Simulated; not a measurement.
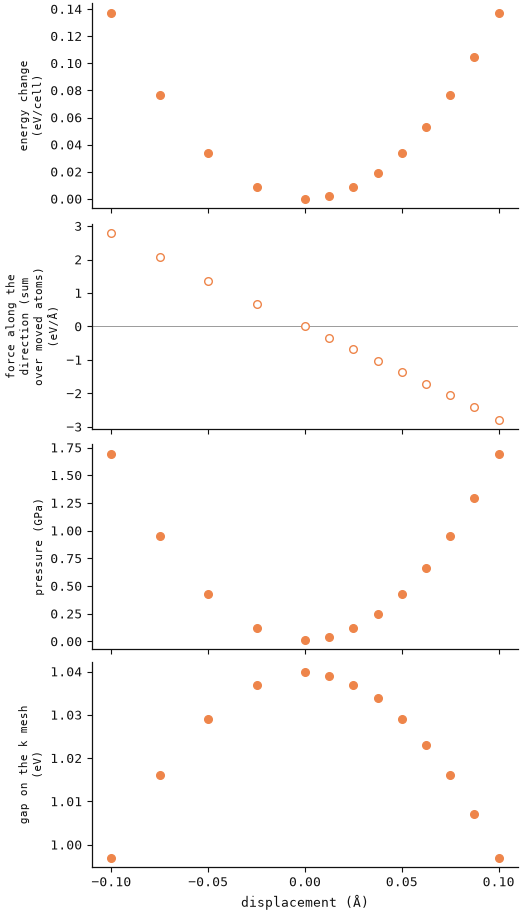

The figure shows the energy change, force along the direction (sum over moved atoms), pressure and gap on the k mesh against displacement for NiO₂, space group P-3m1 (No. 164).

Structure:
```
CELL_PARAMETERS angstrom
2.78453 0.00000 0.00000
-1.39226 2.41147 0.00000
0.00000 0.00000 4.87891
ATOMIC_POSITIONS crystal
Ni 0.00000 0.00000 0.50000
O 0.66667 0.33333 0.69121
O 0.33333 0.66667 0.30879
```

How it was computed, with an electronic-structure code: all atoms of one element of a crystal moved along a line, all else fixed, by plane-wave density functional theory with PAW datasets, free energies less that of the undisturbed cell, pressure positive in compression; scalar-relativistic. Level: PBEsol, no spin polarisation.

wave cutoff 420 eV; k mesh 12×12×6; occupations Gaussian; smearing width 0.05 eV; k shift (0, 0, 0) (mesh steps); start relaxed; moved element Ni; direction (0, −0.8649, 0.5019) (Cartesian unit vector).

The points at displacement −0.075, −0.025, 0.05 and 0.1 follow from computed ones by symmetry.

> Is the starting structure at a minimum along this coordinate?

Yes: the energy rises on both sides of the starting structure, which is therefore a minimum along this path.

> What does the force along the direction (sum over moved atoms) do across the range?

It falls from 2.78 eV/Å at displacement −0.1000 Å to −2.78 eV/Å at 0.1000 Å, and changes sign near 0.000 Å.

Limits of the calculation: run without spin, though Ni often carries a moment.

Time and hardware: 9 of the runs behind this (PBEsol single point; inputs of 3 atoms) took 3 to 7.5 s of wall time each (median 6.8 s), on one thread of Intel Xeon 6975P-C (Granite Rapids). Launch command: `dft run input.yaml --threads 1 --pin off --max-ram 2560MiB --backend cpu --events-out ev --progress --plain --runs-dir out`. The hosts were shared, and the program was a development build.
